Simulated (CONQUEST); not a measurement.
**A series of single points on SrGaSnH**

System: SrGaSnH (P3m1, 8 atoms in the cell).
Method: Kohn-Sham DFT of a periodic cell, PBE, PseudoDojo NC PBE, no spin polarisation (CONQUEST 1.3).

The 7 runs differ only in the geometry, by an even scaling of the cell at fixed fractional positions. The structure derives from an entry of the Crystallography Open Database.

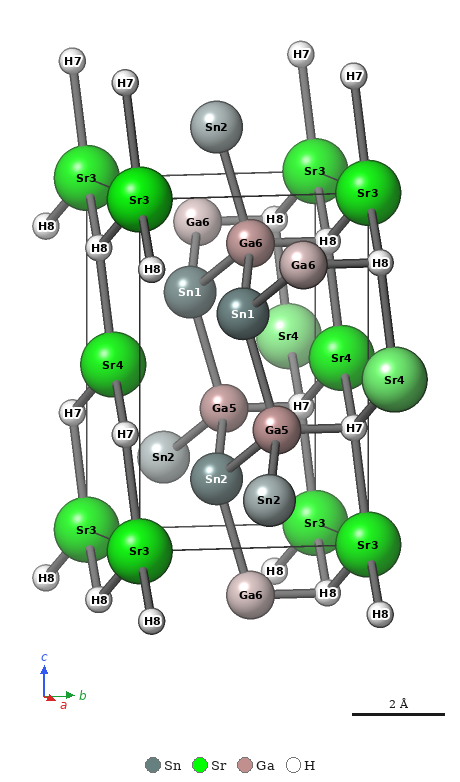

Figure 1. The structure of run 4 (ball-and-stick view of the cell of the calculation, seen slightly off an axis; neighbours outside the cell are drawn fainter; atoms are numbered from 1 in the order of the input).

**Input of run 4**
```
IO.Title SrGaSnH
IO.Coordinates coords.dat
IO.FractionalAtomicCoords T
IO.Iprint 2
IO.Iprint_init 1
General.NumberOfSpecies 4
General.PseudopotentialType hamann
AtomMove.TypeOfRun static
AtomMove.FullStress T
Grid.PointsAlongX 48
Grid.PointsAlongY 60
Grid.PointsAlongZ 80
DM.SolutionMethod diagon
Diag.MPMesh T
Diag.GammaCentred T
Diag.MPMeshX 6
Diag.MPMeshY 5
Diag.MPMeshZ 4
Diag.kT 0.00183747
minE.SCTolerance 1e-6
SC.MaxIters 100
IO.AtomChargeOutput T
%block ChemicalSpeciesLabel
1 118.710 Sn
2 87.620 Sr
3 69.720 Ga
4 1.010 H
%endblock
```

Command:
```bash
Conquest
```

Lattice vectors (Å) and fractional positions of run 4:
```
   4.482900    0.000000    0.000000
   0.000000    5.191200    0.000000
   0.000000    0.000000    7.764611
Sn  0.000000  0.452100  0.666667
Sn  0.500000  0.452100  0.166667
Sr  0.000000  0.000000  0.000000
Sr  0.500000  0.000000  0.500000
Ga  0.000000  0.600600  0.333333
Ga  0.500000  0.600600  0.833333
H   0.000000  0.936600  0.333333
H   0.500000  0.936600  0.833333
```

Run 6 has the same physical settings and fractional positions; its lattice vectors (Å) are:
```
   4.541892    0.000000    0.000000
   0.000000    5.259513    0.000000
   0.000000    0.000000    7.866788
```

**Results, with one run withheld**

```csv
run,volume per atom (Å³),"free energy per atom, from the lowest run given (meV)",pressure (GPa),gap on the mesh (eV)
1,21.232,15.90,3.46,0.54
2,21.683,7.60,2.38,0.54
3,22.135,2.29,1.35,0.53
4,22.587,0.00,0.29,0.53
5,23.039,0.22,−0.49,0.51
6,23.490,?,?,?
7,23.942,7.08,−1.93,0.42
```

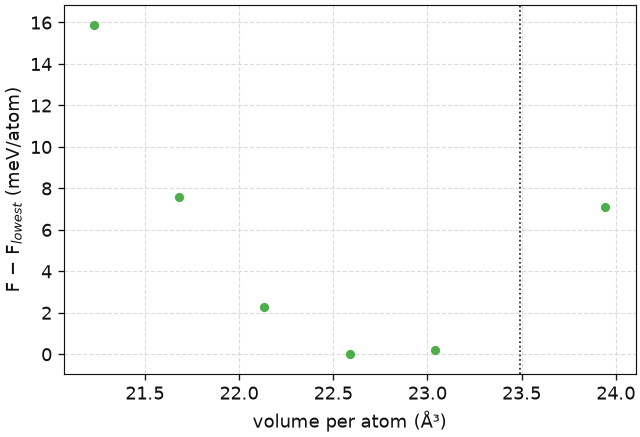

Figure 2. Free energy per atom of the runs given; the dotted line marks run 6.

What should run 6 give?

A cubic polynomial in V^(−2/3) (the Birch–Murnaghan form), fitted to the 6 runs given, misses them by at most 0.06 meV per atom. With x = V^(−2/3) − 0.12582 Å⁻², it reads F = 0.61824 + 1217.8 x + 4.5129e+05 x² + 1.6038e+06 x³ (meV per atom). At run 6 it gives 2.64 meV per atom, and the run itself gives 2.60. The slope of the fit gives a pressure −dF/dV of −1.24 GPa there, and the run prints −1.21 GPa. The fit has its minimum at 22.775 Å³ per atom, where V d²F/dV² gives 43.1 GPa. Cell shape and fractional positions are held, so this is the stiffness under even scaling; the relaxed bulk modulus wasn't computed. The gap on the mesh goes, without turning, from 0.54 eV in run 1 to 0.42 eV in run 7; run 6 has 0.48 eV. These are gaps of this functional on this mesh, which can miss the band edges; they aren't the measured gap.

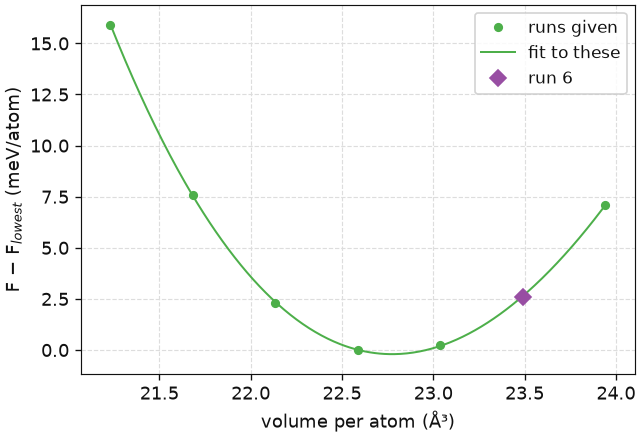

Figure 3. The fit and the withheld run.

**Some lines of the output (run 6)**
```
[...]
          DFT Total Energy                 :      -380.261992479623927 Ha
          Free Energy (E-TS)               :      -380.263349708522014 Ha
          DFT Total Energy                 :      -380.263155832959342 Ha
          Free Energy (E-TS)               :      -380.263333205280730 Ha
          DFT Total Energy                 :      -380.263269773337925 Ha
          Free Energy (E-TS)               :      -380.263325726441280 Ha
          DFT Total Energy                 :      -380.263304412983473 Ha
          Free Energy (E-TS)               :      -380.263324751141568 Ha
          DFT Total Energy                 :      -380.263306544976786 Ha
          Free Energy (E-TS)               :      -380.263324495255119 Ha
          DFT Total Energy                 :      -380.263306464473828 Ha
      | Free Energy as E-TS      =      -380.263324495255119 Ha
      |* DFT total energy        =      -380.263306464473828 Ha
    force: Average pressure:     -1.20572087 GPa
```

Notes: With a small basis of atomic orbitals these values can differ much from converged plane-wave results.

Run times: 7 timed runs behind this (PBE equation of state) needed 93 s to 1.9 min of wall time each (median 1.8 min), on one thread of AMD EPYC 9R45 (Zen 5). The hosts were shared, so the times are rough.
